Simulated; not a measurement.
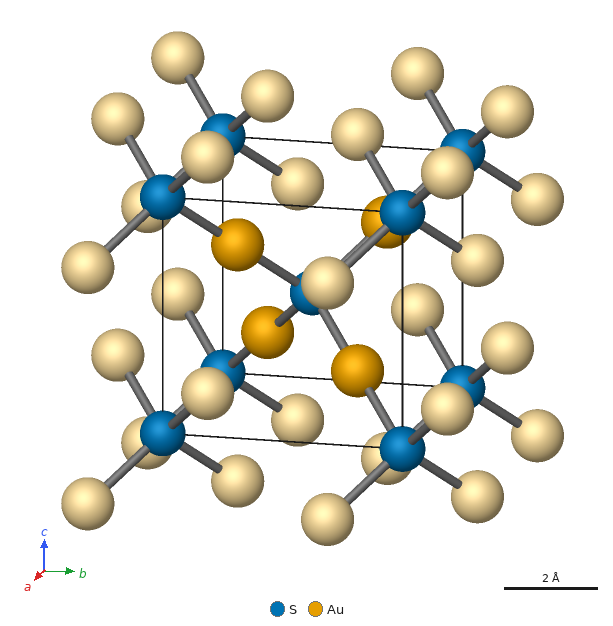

We look at a ball-and-stick model of the crystal slightly off an axis. Thin lines show the unit cell, with boundary atoms drawn in all their periodic places. Neighbours across the faces are drawn wherever a bond reaches them, in fainter colours.

Au₂S, a = 5.280 Å, b = 5.340 Å, c = 5.280 Å, α = 90.00°, β = 90.00°, γ = 90.00°. Strictly the space group is P4_2/nnm (No. 134, within 0.01 Å). It is a distorted form of a primitive cubic structure, space group Pn-3m (No. 224) within 0.25 Å: cuprite (Cu₂O) type. The model was built from a structure based on an entry of the Crystallography Open Database. The cell was then strained or its atoms displaced on purpose. It was run through an electronic-structure code as a DFT input.

This one geometry was computed with an electronic-structure code (DFT, plane waves, PAW) at three levels of theory: PBE, r2SCAN and HSE06. It was relaxed with r2SCAN and then strained.

Question: Which level gives the highest pressure at this volume, and what does that say about its equilibrium volume?

Answer: Highest: PBE (1.1 GPa), which points to the largest equilibrium volume. Lowest, with the smallest volume: r2SCAN (-0.9 GPa). Levels within 0.5 GPa of each other can't be told apart.

Question: How does the band gap change with the level of theory?

Answer: PBE: a gap of 2.04 eV, direct; r2SCAN: a gap of 2.42 eV, direct; HSE06: a gap of 2.91 eV, direct.

Question: Collect the results in a table.

Answer:
| level | cutoff (eV) | k-mesh of the run's cell | gap (eV) | pressure (GPa) |
| --- | --- | --- | --- | --- |
| PBE | 420 | 6×6×6 | 2.04 | 1.1 |
| r2SCAN | 500 | 6×6×6 | 2.42 | -0.9 |
| HSE06 | 420 | 4×4×4 | 2.91 | 0.3 |

Gaps are taken on the k-mesh, the band path or extra points of each run.

Wall times with 6 atoms in the input: PBE single point, 8.9 s; r2SCAN single point, 19 s; HSE06 single point, 2.3 min. They ran on 4 threads of Arm Neoverse N1. Launch command: `dft run input.yaml --threads 4 --pin off --max-ram 4608MiB --backend cpu --events-out ev --progress --plain --runs-dir out`. The times give a sense of scale, and aren't a controlled comparison. The hosts were shared, so the times are rough. The program was a development build.
